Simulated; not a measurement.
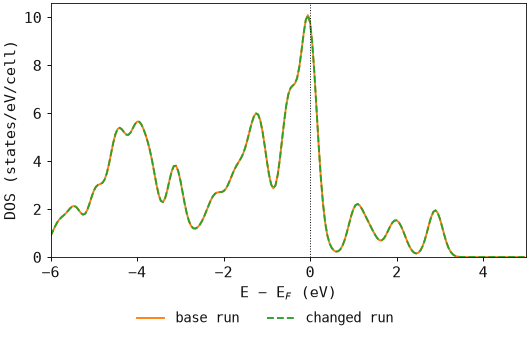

Densities of states of two runs on SrCoO$_{3}$, space group Pm-3m, 5 atoms in the cell, each from its own Fermi level, built from the levels of each run's k mesh with Gaussians 0.4 eV wide, which blur the band edges.

Input of the base run:

```
crystal:
  lattice:
    - [3.89131527, 0.0, 0.0]
    - [0.0, 3.89131527, 0.0]
    - [0.0, 0.0, 3.89131527]
  atoms:
    - { symbol: Sr, position: [0.0, 0.0, 0.0] }
    - { symbol: Co, position: [0.5, 0.5, 0.5] }
    - { symbol: O, position: [0.5, 0.5, 0.0] }
    - { symbol: O, position: [0.0, 0.5, 0.5] }
    - { symbol: O, position: [0.5, 0.0, 0.5] }
  symmetry: { tolerance: 0.0003 }
kpoints:
  mp_grid: { grid: [5, 5, 5], shift: [0, 0, 0] }
magnetization:
  spin_polarized: false
scf:
  occupations: { method: fermi_dirac }
hamiltonian:
  pseudopotentials: { kind: paw }
  xc: lda
basis:
  ecutwfc: 420
output:
  forces: true
  stress: true
  eigenvalues: true
  write_density: true
  write_potential: true
  elf: true
  volumetric_format: npy
```

Launched with:
```bash
dft run input.yaml --threads 1 --pin off --max-ram 2560MiB --backend cpu --events-out ev --progress --plain --runs-dir out
```

The second run changes scf.lower_state_search from the default to off, basis.xc_grid from the default to 4 and scf.convergence.dr2_threshold from the default to 1e-08.

**What do the changes do to the electronic structure?**

Almost nothing at this scale: the two curves lie nearly on top of each other. Both runs have no gap on their mesh. The free energy is unchanged within 0.1 meV an atom.

On the base run: The run has no spin polarisation, so a magnetic state may lie lower.

Of two timed runs behind this (inputs of 5 atoms), the shorter took 1.8 s of wall time and the longer 2 s, on one thread of Arm Neoverse V1. The hosts were shared, and the program was a development build.
